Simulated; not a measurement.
# C: 8 runs along one coordinate

System: C (Cc, 8 atoms in the cell).
Method: DFT r2SCAN, scalar-relativistic, plane waves, PAW, no spin polarisation.

The 8 runs differ only in the geometry, by a shift of atoms along one path in a fixed cell. The shift s is measured from run 5: C2 moves along the Cartesian direction (1.00, 0.00, 0.00), and C1, C5, C6, C7 and C8 with it in fixed proportion. The structure derives from an entry of the Crystallography Open Database.

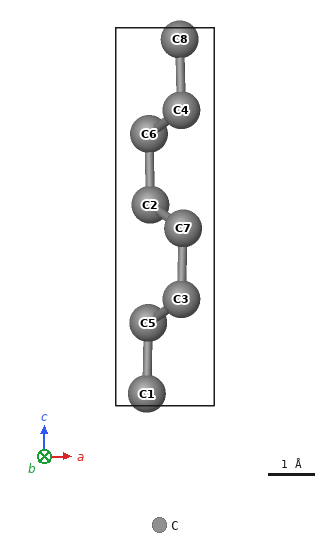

Figure 1. The structure of run 5 (ball-and-stick view of the cell of the calculation, along the b axis; atoms are numbered from 1 in the order of the input). An atom can appear more than once, as a periodic image.

## Input of run 5
```yaml
crystal:
  lattice:
    - [2.5031934983, 0.0, 0.0]
    - [-1.2515967491, 2.1678291601, 0.0]
    - [0.0, 0.0, 8.3377683294]
  atoms:
    - { symbol: C, position: [0.3153562972, 0.6666666667, 0.0313667634] }
    - { symbol: C, position: [0.3513103695, 0.6666666667, 0.5313667634] }
    - { symbol: C, position: [0.6666666667, 0.3333333333, 0.2813667634] }
    - { symbol: C, position: [0.6666666667, 0.3333333333, 0.7813667634] }
    - { symbol: C, position: [0.3296413963, 0.6666666667, 0.2186332366] }
    - { symbol: C, position: [0.3370252703, 0.6666666667, 0.7186332366] }
    - { symbol: C, position: [0.684260513, 0.3333333333, 0.4686332366] }
    - { symbol: C, position: [0.6490728203, 0.3333333333, 0.9686332366] }
basis:
  ecutwfc: 500
kpoints:
  mp_grid: { grid: [12, 12, 4] }
hamiltonian:
  xc: r2scan
scf:
  occupations: { method: gaussian, width: 0.05 }
output:
  forces: true
  stress: true
  eigenvalues: true
```

Command:
```bash
dft run input.yaml --threads 2 --pin off --max-ram 5120MiB --backend cpu --events-out ev --progress --plain --runs-dir out
```

Lattice vectors (Å) and fractional positions of run 5:
```
   2.503193    0.000000    0.000000
  -1.251597    2.167829    0.000000
   0.000000    0.000000    8.337768
C   0.315356  0.666667  0.031367
C   0.351310  0.666667  0.531367
C   0.666667  0.333333  0.281367
C   0.666667  0.333333  0.781367
C   0.329641  0.666667  0.218633
C   0.337025  0.666667  0.718633
C   0.684261  0.333333  0.468633
C   0.649073  0.333333  0.968633
```

Run 2 differs from it as follows:
```diff
-    - { symbol: C, position: [0.3153562972, 0.6666666667, 0.0313667634] }
-    - { symbol: C, position: [0.3513103695, 0.6666666667, 0.5313667634] }
+    - { symbol: C, position: [0.3573027149, 0.6666666667, 0.0313667634] }
+    - { symbol: C, position: [0.3093639518, 0.6666666667, 0.5313667634] }
-    - { symbol: C, position: [0.3296413963, 0.6666666667, 0.2186332366] }
-    - { symbol: C, position: [0.3370252703, 0.6666666667, 0.7186332366] }
-    - { symbol: C, position: [0.684260513, 0.3333333333, 0.4686332366] }
-    - { symbol: C, position: [0.6490728203, 0.3333333333, 0.9686332366] }
+    - { symbol: C, position: [0.338255916, 0.6666666667, 0.2186332366] }
+    - { symbol: C, position: [0.3284107506, 0.6666666667, 0.7186332366] }
+    - { symbol: C, position: [0.6432082049, 0.3333333333, 0.4686332366] }
+    - { symbol: C, position: [0.6901251285, 0.3333333333, 0.9686332366] }
```

## Results, with one run withheld

| run | shift s of C2 (Å) | free energy per atom, from the lowest run given (meV) | pressure (GPa) | gap on the mesh (eV) | force along the path (eV/Å) |
| --- | --- | --- | --- | --- | --- |
| 1 | −0.1650 | 25.21 | 0.11 | 3.55 | 3.414 |
| 2 | −0.1050 | ? | ? | ? | ? |
| 3 | −0.0300 | 0.00 | 0.01 | 3.60 | −0.427 |
| 4 | −0.0150 | 1.20 | 0.01 | 3.59 | −0.854 |
| 5 | 0.0000 | 3.20 | 0.02 | 3.59 | −1.281 |
| 6 | 0.0300 | 9.60 | 0.04 | 3.58 | −2.134 |
| 7 | 0.0450 | 14.01 | 0.06 | 3.57 | −2.561 |
| 8 | 0.0600 | 19.21 | 0.08 | 3.56 | −2.987 |

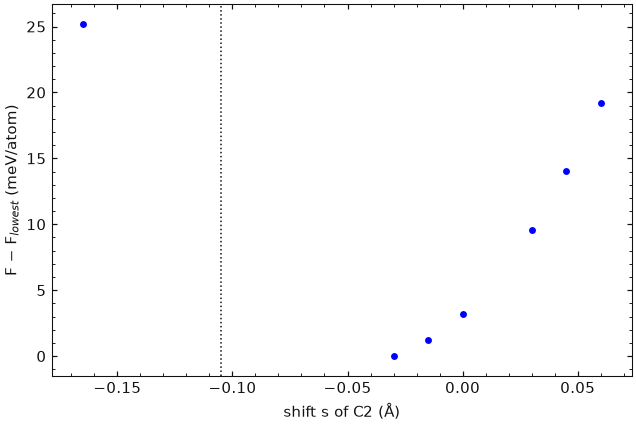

Figure 2. Free energy per atom of the runs given; the dotted line marks run 2.

What should run 2 give?

A cubic polynomial in the coordinate, fitted to the 7 runs given, misses them by under 0.01 meV per atom. With x = s + 0.0107, it reads F = 1.6911 + 121.95 x + 1779.6 x² + 8.816 x³ (meV per atom). At run 2 it gives 6.01 meV per atom, and the run itself gives 6.00. The slope of the fit gives a force −dF/ds of 1.708 eV/Å along the path (summed over the atoms that move), and the printed forces give 1.707 eV/Å. The fit has its minimum at s = −0.0450 Å. The gap on the mesh lies between 3.55 eV (run 1) and 3.60 eV (run 3); run 2 has 3.59 eV. These are gaps of this functional on this mesh, which can miss the band edges; they aren't the measured gap.

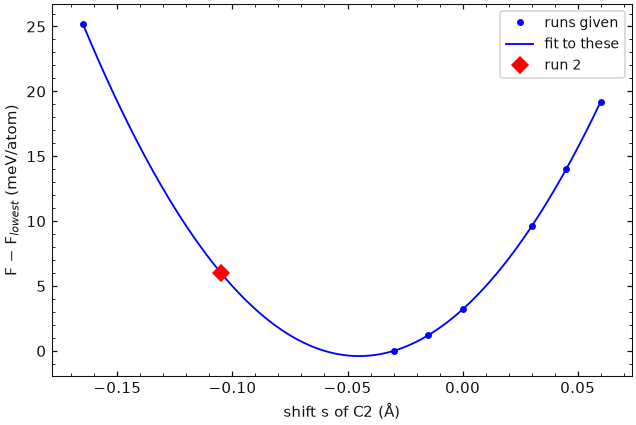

Figure 3. The fit and the withheld run.

## Output, shortened to warnings, some set-up lines, iterations and results (run 2)
```
Basis set: ecut = 500 eV, 1165 PW (Γ), exchange–correlation on 80×80×256 points (64 copies of the dense FFT grid, shifted against one another)
Symmetry: 2 space group operations
k-points: 164 of 576 (time reversal used)
Initial density: superposition of atomic densities (neutral atoms: chi_scale 0, normalization atom), corrected by the library's trained network
[...]
SCF iter   1: F=—  HF=-2011.949381 eV  |F-HF|=—  |Δ(HF+E_count)|=         —  Δρ=9.95e-3  dr2=1.56e-2  dr2_τ=1.53e0  ethr=1.77e-3  ⟨swp⟩=6.0  Hψ=19785  notcnv=0  defer=49
SCF iter   2: F=—  HF=-2012.174332 eV  |F-HF|=—  |Δ(HF+E_count)|=   2.25e-1  Δρ=5.90e-3  dr2=4.85e-3  dr2_τ=2.64e-4  ethr=4.87e-5  ⟨swp⟩=2.0  Hψ=8802  notcnv=0  defer=387
SCF iter   3: F=—  HF=-2012.174216 eV  |F-HF|=—  |Δ(HF+E_count)|=   1.16e-4  Δρ=1.00e-3  dr2=1.52e-4  dr2_τ=3.47e-5  ethr=1.51e-5  ⟨swp⟩=2.5  Hψ=6287  notcnv=0  defer=223
SCF iter   4: F=—  HF=-2012.174251 eV  |F-HF|=—  |Δ(HF+E_count)|=   3.53e-5  Δρ=1.20e-4  dr2=1.91e-6  dr2_τ=2.22e-7  ethr=4.74e-7  ⟨swp⟩=2.8  Hψ=6540  notcnv=0  defer=223
SCF iter   5: F=—  HF=-2012.174254 eV  |F-HF|=—  |Δ(HF+E_count)|=   2.59e-6  Δρ=3.27e-5  dr2=3.98e-7  dr2_τ=3.96e-8  ethr=5.97e-9  ⟨swp⟩=2.3  Hψ=5809  notcnv=0  defer=223
SCF iter   6: F=-2012.174254 eV  HF=-2012.174254 eV  |F-HF|=6.85e-9  |Δ(HF+E_count)|=   3.50e-9  Δρ=1.07e-5  dr2=2.21e-8  dr2_τ=3.52e-9  ethr=3.13e-10  ⟨swp⟩=9.1  Hψ=17538  …
SCF 1 converged in 6 iterations: F = -2012.174254 eV  dr2 = 2.21e-8
SCF converged after 6 iterations
Free energy (F): -2012.174254 eV
Harris-Foulkes:  -2012.174254 eV  (|F-HF|=6.85e-9)
Internal energy: -2012.174254 eV  (E = F + TS)
E sigma→0 (E₀):  -2012.174254 eV
Fermi energy:    15.435988 eV
--- Per-component energies (eV) ---
  E_band       = 122.309402
  E_kinetic    = 737.517275
  E_local      = -487.176916  (includes V_loc(G=0)·N_el)
  E_nonlocal   = 210.385582
  E_hartree    = 108.221930
  E_xc         = -383.717931
  E_vxc        = -530.257808  (∫ρ·V_xc dr)
  E_paw        = -805.786624  (= ΣΔE_a)
  E_vpaw       = -52.584076  (= ΣTr[D̂ρ^β])
  E_aug_tail   = 0.000034  (compensation charges beyond the density's cutoff)
  E_vtau       = 27.981397  (kinetic-family band-sum trace: ∫τ·v_τ [+ j·A + Jᵃ·Aᵃ] dr)
  E_ewald      = -1391.419414
  E_core_change = -0.198190  (= ΣΔE_core)
  E_smearing   = -0.000000  (= −TS)
  E_closure    = -0.000000  (closes the sum)
  Σ components = -2012.174254   (vs F -2012.174254, Δ=0.00e0)
--- Forces (eV/Å), atoms counted from 1 ---
  atom   1  C     -0.42687679     0.00700263    -0.00568055
  atom   2  C      0.42687679     0.00700263    -0.00568055
  atom   3  C     -0.00026289    -0.01088636     0.00984994
  atom   4  C      0.00026289    -0.01088636     0.00984994
  atom   5  C     -0.08749567     0.01089349    -0.00881332
  atom   6  C      0.08749567     0.01089349    -0.00881332
  atom   7  C      0.41774098    -0.00700190     0.00464580
  atom   8  C     -0.41774098    -0.00700190     0.00464580
  max |Σ_I F_I| component: 1.57e-5 eV/Å
--- Stress (GPa, compression-positive) ---
       -0.177001       0.000000      -0.000000
        0.000000       0.140068      -0.137501
       -0.000000      -0.137501       0.122175
  P = ⅓ Tr σ = 0.0284 GPa (0.284 kbar)
```

Time and hardware: 8 timed runs behind this (r2SCAN single point; inputs of 8 atoms) took 19 to 20 s of wall time each (median 19 s), on 2 threads of Arm Neoverse V1. The hosts were shared with other jobs. The program was a development build.
